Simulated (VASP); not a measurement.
## Run report: TaSi₂, optical-spectrum calculation (part 2 of 4)

Continued. System: TaSi₂ (P6₂22, 9 atoms in the cell). Method: Kohn-Sham DFT of a periodic cell, PBE, VASP PAW PBE potentials, recommended, no spin polarisation (VASP 6.6.1); cutoff 520 eV, 5×5×3 k-mesh, Gaussian smearing of 0.02 eV. The structure derives from an entry of the Crystallography Open Database.

Geometry of the input (Å; fractional positions):
```
4.7800  0.0000  0.0000
-2.3900  4.1396  0.0000
0.0000  0.0000  6.5640
Ta 0.0000  0.5000  0.1667
Ta 0.5000  0.5000  0.8333
Ta 0.5000  0.0000  0.5000
Si 0.3333  0.1666  0.1667
Si 0.1667  0.8334  0.8333
Si 0.8334  0.6667  0.5000
Si 0.6667  0.8334  0.1667
Si 0.8334  0.1666  0.8333
Si 0.1667  0.3333  0.5000
```

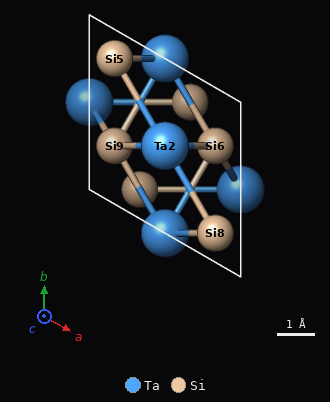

**Figure 1.** The structure as given in the input (ball-and-stick view of the cell of the calculation, along the c axis; atoms are numbered from 1 in the order of the input).

### Parts of OUTCAR, continued
```
 k-point     2 :       0.2000    0.0000    0.0000
  band No.  band energies     occupation
      1     -25.0103      2.00000
      2     -24.9834      2.00000
      3     -24.9480      2.00000
      4     -24.8863      2.00000
      5     -24.8692      2.00000
      6     -24.8027      2.00000
      7     -24.8015      2.00000
      8     -24.7843      2.00000
      9     -24.7682      2.00000
     10      -3.5543      2.00000
     11      -0.4398      2.00000
     12      -0.3691      2.00000
     13       1.3252      2.00000
     14       2.2287      2.00000
     15       3.1458      2.00000
     16       3.7360      2.00000
     17       4.5938      2.00000
     18       5.1929      2.00000
     19       5.4707      2.00000
     20       5.6977      2.00000
     21       5.8590      2.00000
     22       6.2992      2.00000
     23       6.6589      2.00000
     24       7.1260      2.00000
     25       7.2038      2.00000
     26       7.3024      2.00000
     27       7.4029      2.00000
     28       7.6002      2.00000
     29       7.8237      2.00000
     30       9.8479      0.00000
     31      11.4948      0.00000
     32      11.9404      0.00000
     33      12.3382      0.00000
     34      12.4263      0.00000
     35      12.6409      0.00000
     36      12.8518      0.00000
     37      13.1769      0.00000
     38      13.3087      0.00000
     39      13.7344      0.00000
     40      14.4954      0.00000

 k-point     3 :       0.4000   -0.0000    0.0000
  band No.  band energies     occupation
      1     -25.0298      2.00000
      2     -24.9921      2.00000
      3     -24.9355      2.00000
      4     -24.8995      2.00000
      5     -24.8563      2.00000
      6     -24.8187      2.00000
      7     -24.7917      2.00000
      8     -24.7800      2.00000
      9     -24.7638      2.00000
     10      -2.4631      2.00000
     11      -0.9160      2.00000
     12       0.2568      2.00000
     13       0.5397      2.00000
     14       1.4851      2.00000
     15       2.4166      2.00000
     16       3.5958      2.00000
     17       3.9991      2.00000
     18       4.9468      2.00000
     19       4.9856      2.00000
     20       5.3865      2.00000
     21       5.6838      2.00000
     22       6.6161      2.00000
     23       7.1401      2.00000
     24       7.2655      2.00000
     25       7.3952      2.00000
     26       8.0710      2.00000
     27       8.5436      2.00000
     28       9.1473      2.00000
     29       9.2566      2.00000
     30       9.3953      0.67365
     31      10.8145      0.00000
     32      11.4510      0.00000
     33      11.4712      0.00000
     34      11.7603      0.00000
     35      11.9625      0.00000
     36      12.7173      0.00000
     37      13.2617      0.00000
     38      13.6699      0.00000
     39      13.7094      0.00000
     40      14.0073      0.00000

 k-point     4 :       0.2000    0.2000    0.0000
  band No.  band energies     occupation
      1     -25.0267      2.00000
      2     -24.9864      2.00000
      3     -24.9478      2.00000
      4     -24.8838      2.00000
      5     -24.8649      2.00000
      6     -24.8196      2.00000
      7     -24.7935      2.00000
      8     -24.7715      2.00000
      9     -24.7705      2.00000
     10      -2.8119      2.00000
     11      -0.2567      2.00000
     12      -0.1868      2.00000
     13       0.6587      2.00000
     14       1.3603      2.00000
     15       2.7387      2.00000
     16       3.6475      2.00000
     17       3.9972      2.00000
     18       4.3602      2.00000
     19       4.7793      2.00000
     20       6.5022      2.00000
     21       6.7123      2.00000
     22       6.7443      2.00000
     23       6.9162      2.00000
     24       6.9645      2.00000
     25       7.2180      2.00000
     26       7.3319      2.00000
     27       8.3220      2.00000
     28       8.6191      2.00000
     29       8.9631      2.00000
     30       9.4706      0.00000
     31      10.7190      0.00000
     32      11.7260      0.00000
     33      11.9286      0.00000
     34      12.2276      0.00000
     35      12.3449      0.00000
     36      12.6497      0.00000
     37      12.7200      0.00000
     38      13.4385      0.00000
     39      13.4836      0.00000
     40      13.7755      0.00000

 k-point     5 :       0.4000    0.2000    0.0000
  band No.  band energies     occupation
      1     -25.0338      2.00000
      2     -24.9854      2.00000
      3     -24.9567      2.00000
      4     -24.8774      2.00000
      5     -24.8555      2.00000
      6     -24.8385      2.00000
      7     -24.7849      2.00000
      8     -24.7774      2.00000
      9     -24.7618      2.00000
     10      -1.6479      2.00000
     11      -1.3317      2.00000
     12      -0.2513      2.00000
     13       1.1197      2.00000
     14       1.4091      2.00000
     15       2.4410      2.00000
     16       2.6849      2.00000
     17       3.4984      2.00000
     18       3.7608      2.00000
     19       5.1542      2.00000
     20       6.5588      2.00000
     21       6.8301      2.00000
     22       6.8397      2.00000
     23       6.8709      2.00000
     24       7.4343      2.00000
     25       7.4603      2.00000
     26       7.9557      2.00000
     27       8.1300      2.00000
     28       9.6035      0.00000
     29       9.7265      0.00000
     30      10.0368      0.00000
     31      11.0509      0.00000
     32      11.5483      0.00000
     33      11.5873      0.00000
     34      11.7295      0.00000
     35      11.9018      0.00000
     36      12.1530      0.00000
     37      12.8249      0.00000
     38      13.1877      0.00000
     39      13.3948      0.00000
     40      13.5877      0.00000

 [... the levels of 4 k-points are left out ...]

 k-point    10 :       0.4000    0.2000    0.3333
  band No.  band energies     occupation
      1     -25.0163      2.00000
      2     -25.0106      2.00000
      3     -24.9587      2.00000
      4     -24.8854      2.00000
      5     -24.8514      2.00000
      6     -24.8053      2.00000
      7     -24.7882      2.00000
      8     -24.7785      2.00000
      9     -24.7769      2.00000
     10      -1.3285      2.00000
     11      -0.9879      2.00000
     12      -0.4203      2.00000
     13       0.0379      2.00000
     14       1.0388      2.00000
     15       1.9511      2.00000
     16       3.4077      2.00000
     17       3.9709      2.00000
     18       4.9422      2.00000
     19       5.6595      2.00000
     20       6.0836      2.00000
     21       6.4398      2.00000
     22       6.6550      2.00000
     23       6.9459      2.00000
     24       7.0570      2.00000
     25       7.0987      2.00000
     26       7.8492      2.00000
     27       8.6342      2.00000
     28       9.1910      2.00000
     29       9.4462      0.00006
     30      10.5288      0.00000
     31      11.2490      0.00000
     32      11.3237      0.00000
     33      11.8610      0.00000
     34      11.9997      0.00000
     35      12.2035      0.00000
     36      12.3690      0.00000
     37      12.6915      0.00000
     38      12.9295      0.00000
     39      13.1693      0.00000
     40      13.5861      0.00000
 [bands above 40 left out]

------------------------ aborting loop because EDIFF is reached ----------------------------------------

  FORCE on cell =-STRESS in cart. coord.  units (eV):
  Direction    XX          YY          ZZ          XY          YZ          ZX
  --------------------------------------------------------------------------------------
  -------------------------------------------------------------------------------------
  Total        2.0994023      2.0994023      4.6497768      0.0000000      0.0000000      0.0000000
  in kB       25.8971072     25.8971072     57.3571674      0.0000000      0.0000000      0.0000000
  external PRESSURE =      36.3837939 kB  Pullay stress =       0.0000000 kB

 VOLUME and BASIS-vectors are now :
 -----------------------------------------------------------------------------
  energy-cutoff  :      520.00
  volume of cell :      129.88
      direct lattice vectors                 reciprocal lattice vectors
     4.780000000  0.000000000  0.000000000     0.209205021  0.120784575  0.000000000
    -2.390000000  4.139601430  0.000000000     0.000000000  0.241569150  0.000000000
     0.000000000  0.000000000  6.564000000     0.000000000  0.000000000  0.152346130

 POSITION                                       TOTAL-FORCE (eV/Angst)
 -----------------------------------------------------------------------------------
     -1.19500      2.06980      1.09400         0.000000     -0.000000     -0.000000
      1.19500      2.06980      5.47000         0.000000      0.000000      0.000000
      2.39000      0.00000      3.28200         0.000000     -0.000000      0.000000
      1.19488      0.68986      1.09400        -0.687588     -0.396979      0.000000
     -1.19512      3.44974      5.47000        -0.687588      0.396979      0.000000
      2.39000      2.75987      3.28200         0.000000      0.793958      0.000000
      1.19512      3.44974      1.09400         0.687588      0.396979      0.000000
      3.58512      0.68986      5.47000         0.687588     -0.396979      0.000000
     -0.00000      1.37973      3.28200         0.000000     -0.793958      0.000000
 -----------------------------------------------------------------------------------
    total drift:                                0.000000      0.000000      0.000000

  FREE ENERGIE OF THE ION-ELECTRON SYSTEM (eV)
  ---------------------------------------------------
  free  energy   TOTEN  =       -72.0183773180 eV

  energy  without entropy=      -72.0159929998  energy(sigma->0) =      -72.01718516

 electrical conductivity sigma (Mega S m-1) (frequency dependency in vasprun.xml)
  --------------------------------------------------------------------------------------
       0.136       0.000       0.000
      -0.000       0.136       0.000
       0.000       0.000       0.947

  frequency dependent IMAGINARY DIELECTRIC FUNCTION (independent particle, no local field effects) density-density
     E(ev)      X         Y         Z        XY        YZ        ZX
  --------------------------------------------------------------------------------------------------------------
     0.00000     0.00000     0.00000     0.00000     0.00000     0.00000     0.00000
     0.53000    28.96597    28.96597    18.53488    -0.00000     0.00000    -0.00000
     1.06000    23.90953    23.90953    10.24164    -0.00000     0.00000     0.00000
     1.59000    14.14621    14.14621    29.80543    -0.00000    -0.00000     0.00000
     2.12000    26.46583    26.46583    23.27791     0.00000     0.00000     0.00000
     2.65000    23.69753    23.69753    21.89378     0.00000    -0.00000     0.00000
     3.18000    21.00410    21.00410    20.27230    -0.00000     0.00000    -0.00000
     3.71000    27.37848    27.37848    25.60986    -0.00000     0.00000    -0.00000
     4.24000    17.42605    17.42605    25.41964    -0.00000     0.00000     0.00000
     4.77000    20.59961    20.59961    22.37655    -0.00000     0.00000    -0.00000
     5.30000    23.18423    23.18423    23.21383    -0.00000     0.00000     0.00000
     5.83000    16.75458    16.75458    18.22081    -0.00000     0.00000    -0.00000
     6.36000    11.65215    11.65215    12.30381    -0.00000    -0.00000     0.00000
     6.89000    10.00047    10.00047    10.62702    -0.00000    -0.00000     0.00000
     7.42000     8.72213     8.72213     7.35354    -0.00000     0.00000     0.00000
     7.95000     6.24694     6.24694     5.42319    -0.00000    -0.00000     0.00000
     8.48000     4.89818     4.89818     3.60141    -0.00000    -0.00000     0.00000
     9.01000     3.33247     3.33247     2.86486    -0.00000    -0.00000     0.00000
     9.54000     2.58562     2.58562     2.43200    -0.00000    -0.00000     0.00000
    10.07000     2.16881     2.16881     2.08292    -0.00000     0.00000     0.00000
    10.60000     1.36598     1.36598     1.43292    -0.00000    -0.00000     0.00000
    11.13000     0.98897     0.98897     0.99248    -0.00000    -0.00000     0.00000
    11.66000     0.68941     0.68941     0.81357    -0.00000     0.00000     0.00000
    12.19001     0.70362     0.70362     0.61360    -0.00000    -0.00000     0.00000
    12.72001     0.41498     0.41498     0.43210    -0.00000     0.00000     0.00000
    13.25001     0.27337     0.27337     0.27458    -0.00000     0.00000     0.00000
    13.78001     0.26982     0.26982     0.37124    -0.00000    -0.00000     0.00000
    14.31001     0.19967     0.19967     0.21459    -0.00000     0.00000     0.00000
    14.84001     0.16698     0.16698     0.14499    -0.00000    -0.00000     0.00000
    15.37001     0.14001     0.14001     0.22270    -0.00000     0.00000     0.00000
    15.90001     0.10116     0.10116     0.11719    -0.00000     0.00000     0.00000
    16.43001     0.08032     0.08032     0.09173    -0.00000    -0.00000     0.00000
    16.96001     0.06359     0.06359     0.05379    -0.00000    -0.00000     0.00000
    17.49001     0.04519     0.04519     0.05121    -0.00000    -0.00000     0.00000
    18.02001     0.04984     0.04984     0.03435    -0.00000    -0.00000     0.00000
    18.55001     0.03060     0.03060     0.03263    -0.00000    -0.00000     0.00000
    19.08001     0.02812     0.02812     0.02530    -0.00000    -0.00000     0.00000
    19.61001     0.02155     0.02155     0.01813    -0.00000    -0.00000     0.00000
    20.14001     0.01642     0.01642     0.01618    -0.00000    -0.00000     0.00000
    20.67001     0.01464     0.01464     0.01530    -0.00000    -0.00000     0.00000
    21.20001     0.01177     0.01177     0.01163    -0.00000    -0.00000     0.00000
    21.73001     0.01041     0.01041     0.01008    -0.00000    -0.00000     0.00000
    22.26001     0.00961     0.00961     0.00927    -0.00000    -0.00000     0.00000
    22.79001     0.00888     0.00888     0.00861    -0.00000    -0.00000     0.00000
    23.32001     0.00829     0.00829     0.00804    -0.00000    -0.00000     0.00000
    23.85001     0.00779     0.00779     0.00755    -0.00000    -0.00000     0.00000
    24.38001     0.00735     0.00735     0.00712    -0.00000    -0.00000     0.00000
    24.91001     0.00696     0.00696     0.00675    -0.00000    -0.00000     0.00000
    25.44001     0.00664     0.00664     0.00644    -0.00000    -0.00000     0.00000
    25.97001     0.00636     0.00636     0.00617    -0.00000    -0.00000     0.00000
    26.50001     0.00613     0.00613     0.00596    -0.00000    -0.00000     0.00000
    27.03001     0.00596     0.00596     0.00579    -0.00000    -0.00000     0.00000
    27.56001     0.00583     0.00583     0.00567    -0.00000    -0.00000     0.00000
    28.09001     0.00575     0.00575     0.00561    -0.00000    -0.00000     0.00000
    28.62001     0.00574     0.00574     0.00561    -0.00000    -0.00000     0.00000
    29.15001     0.00580     0.00580     0.00568    -0.00000    -0.00000     0.00000
    29.68001     0.00594     0.00594     0.00584    -0.00000    -0.00000     0.00000
    30.21001     0.00620     0.00620     0.00611    -0.00000    -0.00000     0.00000
    30.74001     0.00662     0.00662     0.00655    -0.00000    -0.00000     0.00000
    31.27001     0.00728     0.00728     0.00724    -0.00000    -0.00000     0.00000
    31.80001     0.00833     0.00833     0.00833    -0.00000    -0.00000     0.00000
    32.33001     0.01010     0.01010     0.01017    -0.00000    -0.00000     0.00000
    32.86001     0.01350     0.01350     0.01364    -0.00000    -0.00000     0.00000
    33.39001     0.02220     0.02220     0.02217    -0.00000    -0.00000     0.00000
    33.92001     0.07643     0.07643     0.06883    -0.00000     0.00000     0.00000
    34.45001     0.38099     0.38099     0.37616    -0.00000    -0.00000     0.00000
    34.98001     0.45543     0.45543     0.52366    -0.00000    -0.00000     0.00000
    35.51001     0.25788     0.25788     0.31210    -0.00000     0.00000     0.00000
    36.04002     0.49726     0.49726     0.39901    -0.00000    -0.00000     0.00000
    36.57002     0.69958     0.69958     0.77983    -0.00000    -0.00000     0.00000
    37.10002     0.67734     0.67734     0.67768    -0.00000    -0.00000     0.00000
    37.63002     0.80725     0.80725     0.93423    -0.00000    -0.00000     0.00000
```

Cost: the VASP run behind this (9 atoms in its input) took 2.4 min on one MPI rank of AMD EPYC 7R43 (Zen 3). Command: `mpirun -np 1 vasp_std > vasp.out`. The host was shared with other jobs.
